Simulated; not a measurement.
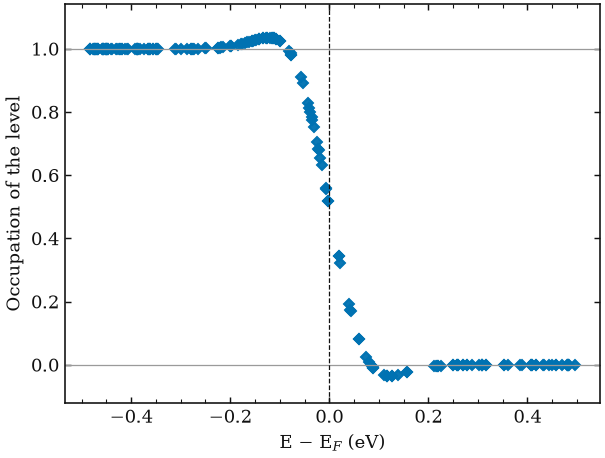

Occupations of the one-electron levels of the k mesh against their energy, from a run on TiCo3, space group Pm-3m, 8 atoms in the cell, with the program.

Which smearing scheme was used (Fermi-Dirac, Gaussian, Methfessel-Paxton or cold), and about what width?

Methfessel-Paxton smearing with a width of 0.1 eV. The occupations overshoot on both sides, up to 1.035 below the Fermi level and down to −0.035 above it; for the first-order scheme these extremes (±0.035) lie 1.22 widths, here 0.12 eV, from the Fermi level.

The run behind this (8 atoms in its input) needed 12 min (wall time) on one thread of Arm Neoverse V2. The host was shared, so the time is rough. The program was a development build.
